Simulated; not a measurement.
## Single-point calculation of AgI

The run: single-point calculation of AgI (4 atoms in the cell). Method and program: DFT PBE, scalar-relativistic, plane waves, PAW, no spin polarisation.

The structure derives from an entry of the Crystallography Open Database. Figures and captions count atoms from 1; the log counts them from 0 in places.

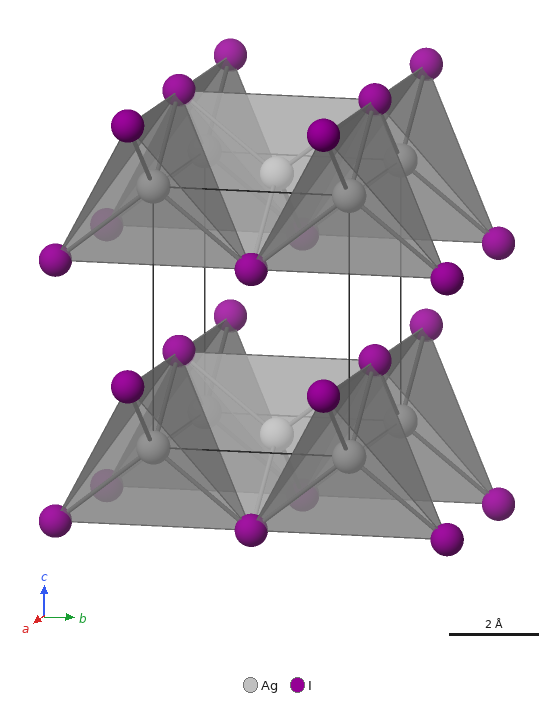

*The input geometry (polyhedral view of the cell of the calculation, seen slightly off an axis; polyhedra are completed across the faces of the cell).*

Input file
```yaml
crystal:
  lattice:
    - [4.58, 0.0, 0.0]
    - [0.0, 4.58, 0.0]
    - [0.0, 0.0, 6.0]
  atoms:
    - { symbol: Ag, position: [0.0, 0.0, 0.0] }
    - { symbol: Ag, position: [0.5, 0.5, 0.0] }
    - { symbol: I, position: [0.5, 0.0, 0.3] }
    - { symbol: I, position: [0.0, 0.5, 0.7] }
basis:
  ecutwfc: 420
  fft_grid_basis: typed
kpoints:
  mp_grid: { grid: [6, 6, 6] }
hamiltonian:
  xc: pbe
scf:
  occupations: { method: gaussian, width: 0.05 }
  n_extra_bands: 6
output:
  forces: true
  stress: false
  eigenvalues: true
  bader: false
  write_density: false
  volumetric_format: npy
  band_densities:
    - { e_range: [-1.25, -0.64] }
    - { e_range: [0.64, 1.25] }
    - { e_range: [-5.38, -3.79] }
    - { e_range: [-3.79, -2.22] }
    - { e_range: [-5.39, -0.62] }
    - { e_range: [-13.42, -12.73] }
  dos:
    e_range: [-30, 8]
    de: 0.02
    method: { smearing: { sigma: 0.03, scheme: gaussian } }
    projected: { site_lists: { Ag: [Ag], I: [I] } }
checkpoint:
  read: start.run
  write: ck
  compress: false
  write_wavefunctions: false
  write_every: 100000
```

Launch command:
```bash
dft run input.yaml --threads 1 --pin off --max-ram 2560MiB --backend cpu --events-out ev --progress --plain --runs-dir out
```

What the program printed
```
scf.n_extra_bands = 6 over 36 filled bands (N_el = 72.0): the run solves 42 bands
Engine: dft, x86_64-unknown-linux-gnu
Pseudopotentials: kind: paw
Pseudopotential: Ag, paw, valence charge 19, recommended cutoff 420 eV (normal), Ag.paw
Pseudopotential: I, paw, valence charge 17, recommended cutoff 420 eV (normal), I.paw
Functional definition: PBE
  parameter kappa = 0.804
  parameter beta = 0.06672455060314922
  exchange = pbe_x(kappa = kappa, mu = beta*pi^2/3)
  correlation = pbe_c(beta = beta)
Crystal: 4 atoms, lattice volume = 125.858 Å³
Basis set: ecut = 420 eV, 2469 PW (Γ), exchange–correlation on 64×64×90 points (8 copies of the dense FFT grid, shifted against one another)
Bands: 42, of which v1, the nominal top of the filled ones, is band 36 counted from 1 (35 counted from 0)
Symmetry: 16 space group operations
Space group: P4/nmm (ITA 129), of the structure as read, at distance tolerance 5.0e-5 Å
k-points: 40 of 216
Non-local potential: Ag, projectors of the file, l = 0: 3, l = 1: 2, l = 2: 2, l = 3: 1
Non-local potential: I, projectors of the file, l = 0: 2, l = 1: 2, l = 2: 2, l = 3: 2
PAW form: soft (Blöchl's): semilocal exchange-correlation on the pseudo side does not see the compensation charge
PAW one-centre angular grid: Ag, 590 points (default); XC on 64 Gauss nodes
PAW one-centre angular grid: I, 590 points (default); XC on 64 Gauss nodes
Initial density: read from a saved state, or passed on in memory by an earlier SCF of this step, an earlier step, the calling program or the single point that the run made first
Stability of the state it starts from, as read at its close in the unpolarized treatment: not read negative (Ritz values of 1 − χ₀K, real part plus size of imaginary part, from 0.97 to 2.1, by its mixing steps under the symmetry group of the SCF that read it)
Initial wavefunctions: pseudopotential atomic-orbital guess
Functional: x = pbe(κ = 0.804, μ = 0.2195149727645171), c = pbe(β = 0.06672455060314922)
iter 1 solved again at ethr=5.68e-7 eV; its pass at ethr=3.10e-3 eV (dr2=4.09e-4 eV) is discarded
SCF iter   1: F=—  HF=-30207.842825 eV  |F-HF|=—  |Δ(HF+E_count)|=         —  Δρ=7.54e-6  dr2=8.51e-8  ethr=5.68e-7  ⟨swp⟩=3.3  Hψ=10721  notcnv=0
eigensolver tolerance schedule: the retry pair's looser diagonalisation over-reported the residual by 4799.84 of it (diagonalisation noise at 7.27 of the residual, at the tolerance the schedule requests for it); recorded, not acted on — ethr = c·dr2/N_el stays at c = 1.0e-1
preconditioner: auto → Resta (q_TF=auto, 2.486 Å⁻¹)  ε∞=5.9  [insulator: Δε(μ)=1.305 eV  Ē_g=8.929 eV  σ=0.050 eV  W_gap=1.00  n_scr=28 (ndim 8)  ℏωp=19.9 eV  f_vac=0.144  D(μ)=0.00/eV (n_scr^D=0)  ε∞_Penn≈5.9]
SCF iter   2: F=—  HF=-30207.842830 eV  |F-HF|=—  |Δ(HF+E_count)|=   4.51e-6  Δρ=3.56e-6  dr2=2.77e-8  ethr=1.18e-10  ⟨swp⟩=8.8  Hψ=7617  notcnv=0
SCF iter   3: F=-30207.842830 eV  HF=-30207.842830 eV  |F-HF|=1.45e-8  |Δ(HF+E_count)|=   2.57e-8  Δρ=2.07e-6  dr2=1.04e-8  ethr=3.84e-11  ⟨swp⟩=2.3  Hψ=4618  notcnv=0
SCF 1 converged in 3 iterations: F = -30207.842830 eV  dr2 = 1.04e-8
  greatest PAW one-centre occupation: 1.000 electrons in one spin orbital (limit 2), on the Ag atom at site 1 (counted from 0), in its partial waves of l = 0
SCF converged after 3 iterations
Free energy (F): -30207.842830 eV
Harris-Foulkes:  -30207.842830 eV  (|F-HF|=1.45e-8)
Internal energy: -30207.842830 eV  (E = F + TS)
E sigma→0 (E₀):  -30207.842830 eV
Fermi energy:    8.457895 eV
--- Per-component energies (eV) ---
  E_band       = -1484.297434
  E_kinetic    = 1432.682670
  E_local      = -10873.069785  (includes V_loc(G=0)·N_el)
  E_nonlocal   = -16.978662
  E_hartree    = 5179.164396
  E_xc         = -623.001520
  E_vxc        = -723.045709  (∫ρ·V_xc dr)
  E_paw        = -17440.646032  (= ΣΔE_a)
  E_vpaw       = -1662.216363  (= ΣTr[D̂ρ^β])
  E_aug_tail   = 0.000638  (compensation charges beyond the density's cutoff)
  E_ewald      = -7865.994535
  E_smearing   = -0.000000  (= −TS)
  E_closure    = 0.000000  (closes the sum)
  Σ components = -30207.842830   (vs F -30207.842830, Δ=0.00e0)
--- Forces (eV/Å), atoms counted from 1 ---
  atom   1  Ag     0.00000000     0.00000000     0.00000000
  atom   2  Ag     0.00000000     0.00000000     0.00000000
  atom   3  I     -0.00000000     0.00000000    -0.17627689
  atom   4  I     -0.00000000     0.00000000     0.17627689
  max |Σ_I F_I| component: 2.17e-19 eV/Å
--- Band table (eV; the first three rows and the last of 40) ---
  k-point 0: bands = ["-82.8156", "-82.8136", "-46.3449", "-46.3449", "-46.3252", "-46.3252", "-46.3180", "-46.3146", "-36.8976", "-36.8973", "-36.8896", "-36.8896", "-36.8889", "-36.8889", "-36.8604", "-36.8600", "-36.8590", "-36.8583", "-4.9288", "-4.2995", "3.1025", "3.6657", "3.7103", "3.7103", "3.9073", "4.3690", "4.3690", "4.9207", "5.1405", "5.1691", "5.5588", "5.9329", "5.9329", "7.0591", "7.8046", "7.8046", "9.1098", "11.2001", "11.9266", "13.0931", "13.0931", "14.0856"]
  k-point 1: bands = ["-82.8156", "-82.8136", "-46.3449", "-46.3449", "-46.3253", "-46.3253", "-46.3180", "-46.3146", "-36.8976", "-36.8973", "-36.8896", "-36.8896", "-36.8889", "-36.8889", "-36.8604", "-36.8600", "-36.8590", "-36.8584", "-4.8942", "-4.3387", "3.1198", "3.6239", "3.6656", "3.6656", "3.9075", "4.4086", "4.4086", "4.9266", "5.1405", "5.1711", "5.5588", "6.0280", "6.0280", "6.9221", "7.6679", "7.6679", "9.5111", "11.2759", "11.9998", "13.2216", "13.2216", "13.6199"]
  k-point 2: bands = ["-82.8156", "-82.8136", "-46.3449", "-46.3449", "-46.3253", "-46.3253", "-46.3180", "-46.3146", "-36.8976", "-36.8973", "-36.8897", "-36.8897", "-36.8889", "-36.8889", "-36.8603", "-36.8601", "-36.8590", "-36.8584", "-4.8041", "-4.4380", "3.1758", "3.5200", "3.5907", "3.5907", "3.9079", "4.4706", "4.4706", "4.9386", "5.1404", "5.1609", "5.5588", "6.2852", "6.2852", "6.7492", "7.3342", "7.3342", "10.3945", "11.4914", "12.0611", "12.8844", "13.5184", "13.5184"]
  k-point 39: bands = ["-82.8146", "-82.8146", "-46.3466", "-46.3466", "-46.3237", "-46.3237", "-46.3163", "-46.3163", "-36.8973", "-36.8973", "-36.8897", "-36.8897", "-36.8890", "-36.8890", "-36.8600", "-36.8600", "-36.8587", "-36.8587", "-4.4186", "-4.4186", "3.5392", "3.5392", "4.0690", "4.0690", "4.2149", "4.2149", "4.4623", "4.4623", "4.9541", "4.9541", "5.3036", "5.3036", "5.5107", "5.5107", "6.1863", "6.1863", "12.3520", "12.3520", "12.9312", "12.9312", "15.0671", "15.0671"]
--- Band densities, each state counted as filled ---
  window                                       electrons  max residual (eV)  cut levels
  e_range: [-1.25, -0.64]                       1.240741             2.1e-6           0
  e_range: [0.64, 1.25]                         0.027778             1.0e-4           0
  e_range: [-5.38, -3.79]                      14.833333             1.9e-6           0
  e_range: [-3.79, -2.22]                      10.425926             2.1e-6           0
  e_range: [-5.39, -0.62]                      32.000000             2.3e-6           0
  e_range: [-13.42, -12.73]                     4.000000             1.5e-6           0
```

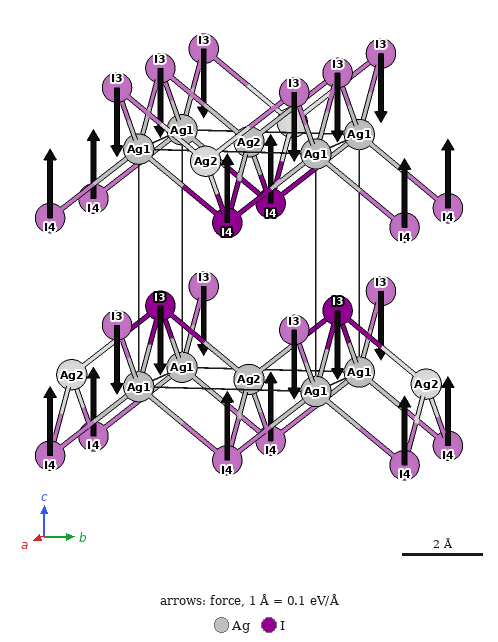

*Forces on the atoms as black arrows (ball-and-stick view of the cell of the calculation, seen slightly off an axis; neighbours outside the cell are drawn fainter; atoms are numbered from 1 in the order of the input).*

The largest act on I3, I4 (0.18 eV/Å). The geometry is not a stationary point of this energy.

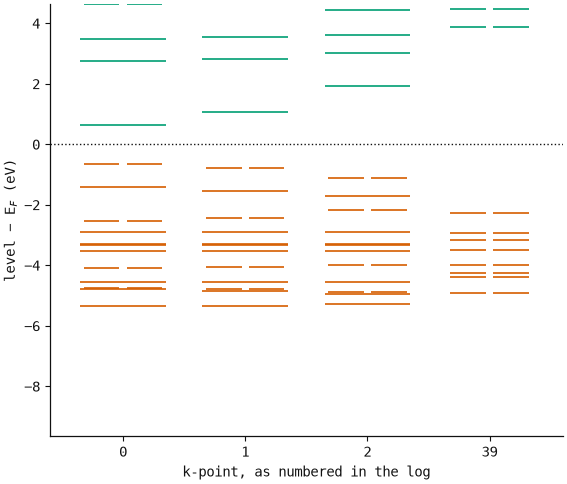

*Kohn–Sham levels near the Fermi level (dotted) at the few k-points that the log prints; levels within 0.02 eV of each other stand side by side.*

Among these points the highest filled and lowest empty levels are 1.31 eV apart, which is the gap on the mesh.

Results in brief

| quantity | value |
| --- | --- |
| outcome | converged |
| space group (tolerance 0.01 Å) | P4/nmm (129) |
| electrons treated | 72 |
| free energy | −30207.8428 eV |
| Fermi energy | 8.458 eV |
| gap on the k-point mesh | 1.31 eV |
| largest force (length of the vector) | 0.176 eV/Å |
| hardware | 1 thread of Intel Xeon @ 2.90GHz (Ice Lake), 64 GiB of memory available, shared host |
| wall time | 9.8 s |
| peak memory | 0.51 GiB |
